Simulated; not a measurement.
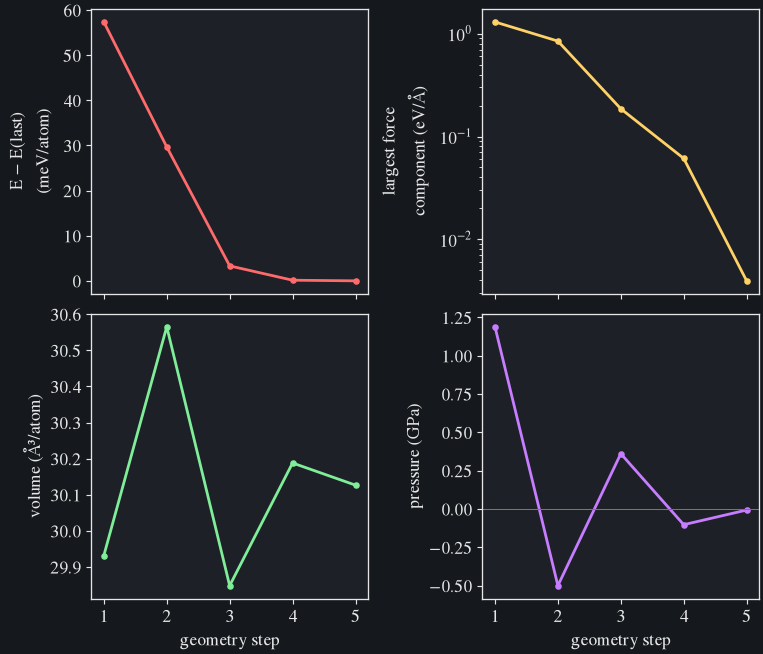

History of a geometry optimisation. SnGe (Pmma, 4 atoms in the cell); DFT PBE, scalar-relativistic, plane waves, PAW; cutoff 420 eV, 10×10×8 k-mesh, Gaussian smearing of 0.1 eV. Atoms and cell relax. A closing SCF on a freshly chosen basis isn't drawn.

The optimisation met its thresholds at geometry 5, counting the start as the first. The energy fell by about 57 meV/atom from the first step to the last. The largest force component goes from about 1.3 eV/Å at the start to 4 × 10⁻³ eV/Å at the end. The volume grows from 29.93 to 30.13 Å³ per atom (+0.7 %), overshooting to 30.57 at step 2, as the pressure goes from 1.2 GPa to about 0 GPa.

Timing: the PBE cell relaxation behind this (4 atoms in its input) needed 4.1 min of wall time on one thread of Arm Neoverse V2, with a peak memory of 0.78 GiB. The host was shared, so the time is rough. The program was a development build.
